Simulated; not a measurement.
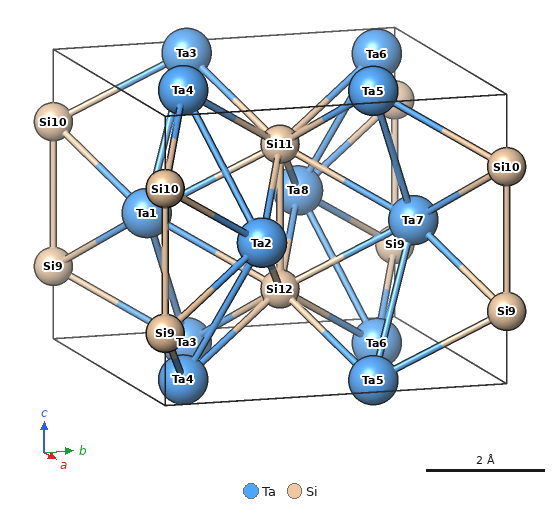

The starting point is crystalline Ta2Si (set up in I4/mcm). A ball-and-stick model of the cell of the calculation, seen slightly off an axis.

All numbers below come from DFT PBEsol, scalar-relativistic, plane waves, PAW. Settings: plane-wave cutoff 420 eV; k-point mesh 6 × 6 × 8; occupations gaussian; smearing width 0.1 eV; no spin polarisation.

The variant: Strain along c alone, −2.0 %, is applied. The other axes are held and the atoms relaxed.

### What is the effect?

Energy change: +7.1 meV per atom. Pressure: 0.0 GPa before, 4.7 GPa after. The principal stresses (compression positive) are 7.7 GPa along c and 3.3 GPa across it. Both are metals. Cell: a = b unchanged at 6.137 Å, c 5.040 → 4.939 Å (−2.0 %). Volume −2.0 %. The atoms keep their places relative to the cell (all moves are under 0.005 Å). Near-neighbour distances before and after: Si–Si 2.520 → 2.470 Å, Ta–Ta 2.937 → 2.898 Å, Si–Ta 2.620 → 2.609 Å, Ta–Ta 2.830 → 2.823 Å. The space group stays I4/mcm (No. 140).

The changed structure in the same view:

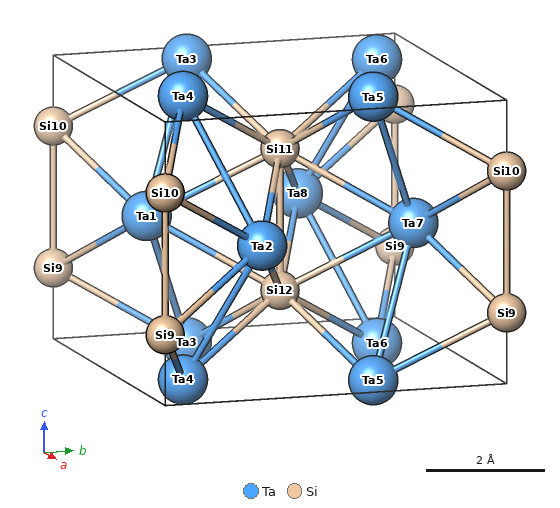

Wall times with 12 atoms in the input, where recorded: PBEsol single point, 60 s on one thread of Intel Xeon Platinum 8259CL (Skylake/Cascade Lake); PBEsol relaxation, 3.1 min on one thread of Arm Neoverse V1. The times give a sense of scale, and aren't a controlled comparison. The hosts were shared, and the program was a development build.
